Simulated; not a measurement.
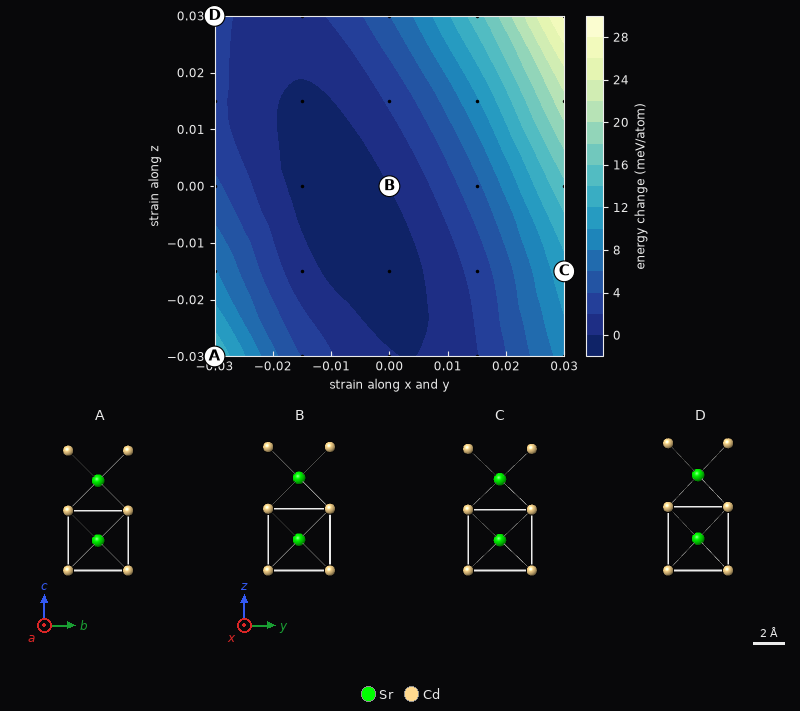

Energy scan for solid SrCd (Pm-3m), in which the cell is strained equally along x and y and separately along z, with the atoms kept at their fractional coordinates. x, y and z are the Cartesian axes of the input. The map is interpolated between the computed points (dots). The lettered frames are marked on it. The picture is a ball-and-stick view of the cell of the calculation, repeated 2 × 1 × 2 with one cell outlined, seen along the a axis.

Method: DFT PBEsol, scalar-relativistic, plane waves, PAW. Settings: plane-wave cutoff 420 eV; k-point mesh 12 × 12 × 12; occupations gaussian; smearing width 0.15 eV; no spin polarisation. Energies (free energies at the smearing named) are counted from the cell as listed in its source, which wasn't relaxed.

Q: What does the map show?

A: In pairs of (strain along x and y; strain along z): the lowest computed point lies at (0.000, −0.015) (−0.8 meV/atom), the highest at (0.030, 0.030) (28.4 meV/atom). The valley is tilted: raising the in-plane strain is made harder by raising the strain along z. Over the ranges scanned the energy rises more along the first axis, the in-plane strain. The pressure runs from −2.4 GPa at (0.030, 0.030) to 2.3 GPa at (−0.030, −0.030). The frames lie at A (−0.030, −0.030): 13.8 meV/atom, B (0.000, 0.000): 0.0 meV/atom, C (0.030, −0.015): 11.3 meV/atom, D (−0.030, 0.030): 2.2 meV/atom.

Timing: 24 of the runs behind this (PBEsol single point; inputs of 2 atoms) took 5 to 19 s of wall time each (median 13 s), on one thread of Arm Neoverse V1. Launch command: `dft run input.yaml --threads 1 --pin off --max-ram 2560MiB --backend cpu --events-out ev --progress --plain --runs-dir out`. The hosts were shared, so the times are rough. The program was a development build.
